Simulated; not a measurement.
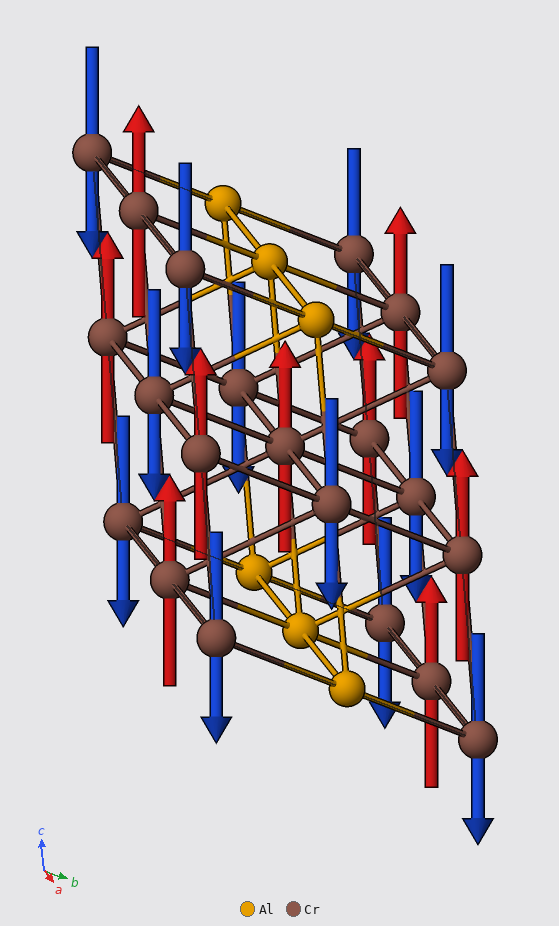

We look at a ball-and-stick model of the crystal slightly off an axis. Thin lines show the simulation cell, with boundary atoms drawn in all their periodic places. Arrows are the site magnetic moments above 0.25 μB; longer means larger, and red and blue are up and down (without spin-orbit coupling the axis itself is arbitrary).

This is the state reached for AlCr₃. Level of theory and settings: DFT PBE, scalar-relativistic, plane waves, PAW, E_cut = 420 eV, an 8×8×8 k-point mesh, Gaussian smearing of 0.1 eV, collinear spins.

> Which kind of magnetic order is this?

Antiferromagnetic (within this cell). Site moments: 3 Cr +1.6 μB and 3 Cr −1.6 μB. The net spin moment of the whole cell is 0.0 μB.

It goes back to a structure listed in the Materials Project, with elements exchanged, so it need not be a known form of the compound. Atoms and cell were optimised with DFT PBE, scalar-relativistic, plane waves, PAW.

Time and hardware: the PBE cell relaxation behind this (8 atoms in its input) needed 2.4 min on one thread of Intel Xeon Platinum 8259CL (Skylake/Cascade Lake), with a peak memory of 0.83 GiB. The host was shared, and the program was a development build.
